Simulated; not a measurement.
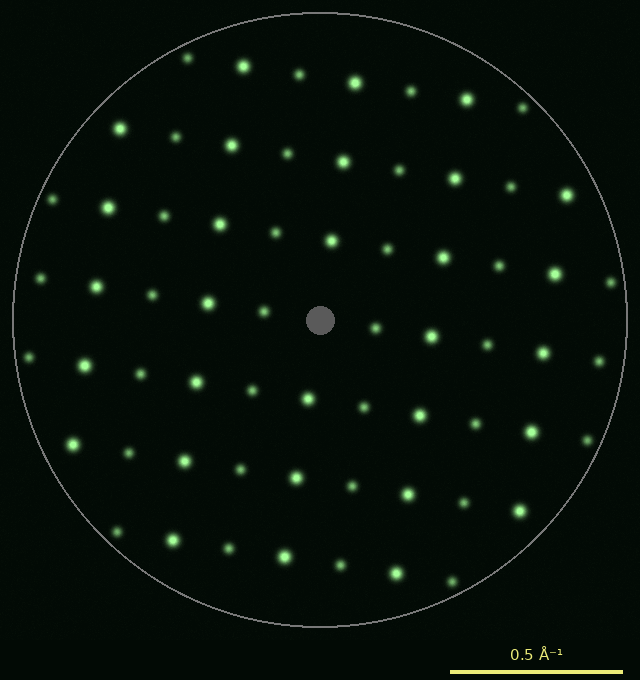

Simulated LEED pattern at 180 eV and normal incidence, from the upper face of a slab model. Spot positions follow from the surface net; brightness is a rough single-scattering estimate from the outer layers, good only for telling present from absent.

Q: Find the real-space surface cell from the pattern.

A: The spots form a rectangular reciprocal net with shortest vectors 0.164 and 0.232 Å⁻¹ at 90.0°. The primitive real-space mesh has edges 4.30 and 6.09 Å at 90.0° (or its supplement) and area 26.2 Å².

The slab has composition SnSb (12 atoms a cell, 10.6 Å thick). Structure: the geometry relaxed in a fixed cell with DFT PBEsol, scalar-relativistic, plane waves, PAW.

```xyz
12
Lattice="4.3043 0.0000 0.0000 0.0000 6.0872 0.0000 0.0000 0.0000 25.7607" Properties=species:S:1:pos:R:3 pbc="T T T"
Sn    2.1521    3.0436    7.6533
Sb    2.1521    0.0000    7.5834
Sn    0.0000    0.0000    9.5619
Sb    0.0000    3.0436    9.6247
Sn    2.1521    3.0436   11.8499
Sb    2.1521    0.0000   11.8191
Sn    0.0000    0.0000   13.9109
Sb    0.0000    3.0436   13.9416
Sn    2.1521    3.0436   16.1989
Sb    2.1521    0.0000   16.1360
Sn    0.0000    0.0000   18.1074
Sb    0.0000    3.0436   18.1773
```

Time and hardware: the PBEsol relaxation behind this (12 atoms in its input) took 11 min (wall time) on one thread (processor not recorded). The program was a development build.
